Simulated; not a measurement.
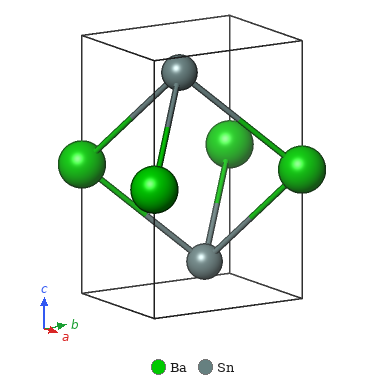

System: BaSn₂, space group P-3m1 (No. 164). The picture shows the conventional cell.

Starting cell:
```xyz
3
Lattice="4.6823 0.0000 0.0000 -2.3411 4.0550 0.0000 0.0000 0.0000 5.4211" Properties=species:S:1:pos:R:3 pbc="T T T"
Ba    0.0000    0.0000    2.7106
Sn    2.3411    1.3517    4.8557
Sn    0.0000    2.7033    0.5654
```

Calculation: plane-wave density functional theory, PAW datasets, Methfessel-Paxton smearing 0.2 eV: resistivity and Hall coefficient from the Boltzmann equation with scattering by harmonic phonons alone, displaced supercell. Level: PBEsol, no spin polarisation.

```
    setting      value
    PAW set     soft_2
wave cutoff     420 eV
     k mesh      8×8×6
  supercell  (2, 2, 2)
  fine mesh   16×16×12
```

Describe the result: the resistivity xx and resistivity zz against temperature. The temperature takes the values 50, 100, 200, 300, 500 K.

The resistivity xx rises from 3.8 μΩ·cm at temperature 50 K to 62.9 μΩ·cm at 500 K. The resistivity zz rises from 13 μΩ·cm at temperature 50 K to 208 μΩ·cm at 500 K. The transport lambda xx is 0.073. The transport lambda zz is 0.078. The plasma energy xx is 1.46 eV.

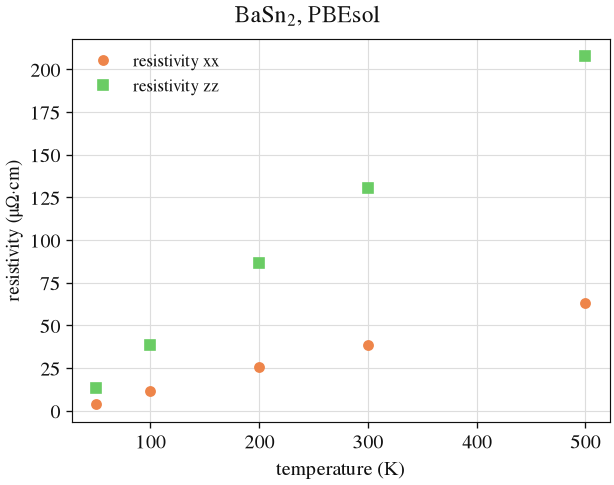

Limits of the calculation: no spin-orbit coupling, which matters for these elements; not converged in the fine mesh; small supercell, couplings not converged in it.

Timing: the PBEsol phonon run behind this needed 5.2 min of wall time on 8 threads of Arm Neoverse V1, with a peak memory of 6.1 GiB. Launch command: `dft run input.yaml --threads 8 --pin off --max-ram 15360MiB --backend cpu --events-out ev --progress --plain --runs-dir out`. The host was shared, so the time is rough. The program was a development build.
